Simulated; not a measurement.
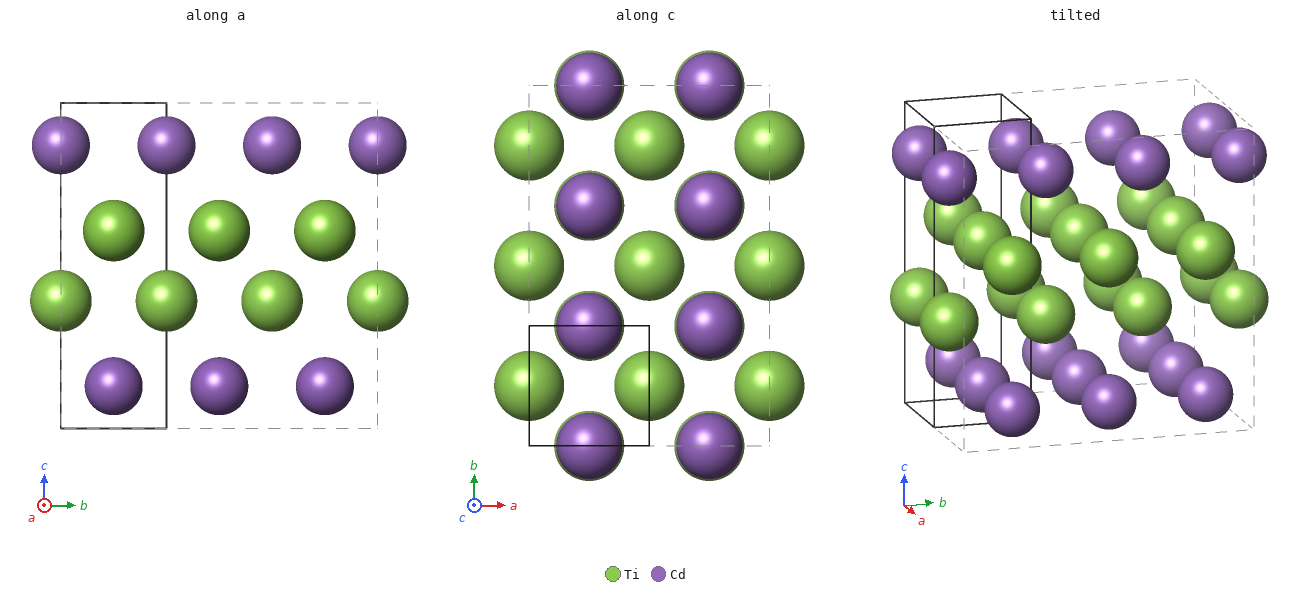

A spheres-only rendering, viewed along the a axis, along the c axis and slightly off an axis. The structure is repeated 2×3×1 times; solid lines mark one conventional unit cell. Cell: a = 2.845 Å, b = 2.845 Å, c = 8.771 Å, α = 90.00°, β = 90.00°, γ = 90.00°.

The solid is TiCd. The lattice is primitive tetragonal and the space group P4/nmm (No. 129). Counting shared atoms by their share gives 2 Ti, 2 Cd, or 4 atoms. The coordination shell of Ti holds eight Ti and four Cd in a distorted cuboctahedral arrangement (about 2.8 Å to Ti, 3.1 Å to Cd). Around each Cd lie eight Cd and four Ti in a distorted cuboctahedral arrangement (about 2.8 to 3.0 Å to Cd, 3.1 Å to Ti).

Origin of the cell: a structure as deposited in the Crystallography Open Database. The cell was then strained or its atoms displaced on purpose. It went into a calculation with the program.

Cost: the run behind this (4 atoms in its input) took 11 s (wall time) on one thread of Intel Xeon 6975P-C (Granite Rapids), with a peak memory of 0.69 GiB. The host was shared with other jobs. The program was a development build.
